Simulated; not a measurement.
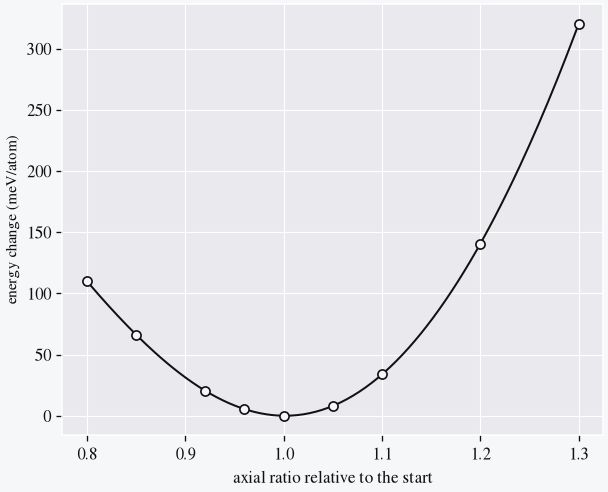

The plot gives the computed energy change against relative axial ratio for SnS₂, space group P-3m1 (No. 164).

Starting cell:
```
CELL_PARAMETERS angstrom
3.59830 0.00000 0.00000
-1.79915 3.11622 0.00000
0.00000 0.00000 5.49400
ATOMIC_POSITIONS crystal
Sn 0.00000 0.00000 0.00000
S 0.66667 0.33333 0.26390
S 0.33333 0.66667 0.73610
```

Calculation: deformation of a crystal at fixed volume, lengths along the axis scaled against those across it, fractional coordinates fixed, by plane-wave density functional theory with PAW datasets, free energies less that of the undisturbed cell, pressure positive in compression; scalar-relativistic. Level: PBE with D3(BJ), no spin polarisation.

- wave cutoff: 420 eV
- k mesh: 9×9×6
- occupations: Gaussian
- smearing width: 0.05 eV
- k shift: (0, 0, 0) (mesh steps)
- start: as given
- path: axial
- axis direction: (0, 0, 1) (Cartesian unit vector)

From this curve and the settings, what does the calculation give for the pressure and gap on the k mesh at the same points?

The pressure rises from 4.410 GPa at relative axial ratio 0.80 to 7.515 GPa at 1.30. The gap on the k mesh stays open and runs from 0.150 eV at relative axial ratio 0.80 to 0.032 eV at 1.30, with its largest value, 1.305 eV, at 1.05.

| axial ratio relative to the start | pressure (GPa) | gap on the k mesh (eV) |
| --- | --- | --- |
| 0.80 | 4.410 | 0.150 |
| 0.85 | 5.144 | 0.070 |
| 0.92 | 5.828 | 0.757 |
| 0.96 | 6.074 | 0.904 |
| 1.00 | 6.248 | 1.084 |
| 1.05 | 6.406 | 1.305 |
| 1.10 | 6.538 | 1.147 |
| 1.20 | 6.873 | 0.647 |
| 1.30 | 7.515 | 0.032 |

Note: odd k mesh can miss points on the zone edge; reference crystal is not relaxed; the atomic fractions, and in a volume scan the shape, are frozen while scaling, which makes layered, chain and framework solids too stiff.

Cost: 9 of the runs behind this (PBE+D3(BJ) single point; inputs of 3 atoms) took 3.6 to 5.9 s of wall time each (median 4.4 s), on one thread (processor not recorded). Launch command: `dft run input.yaml --threads 1 --pin off --max-ram 1228MiB --backend cpu --events-out ev --progress --plain --runs-dir out`. The program was a development build.
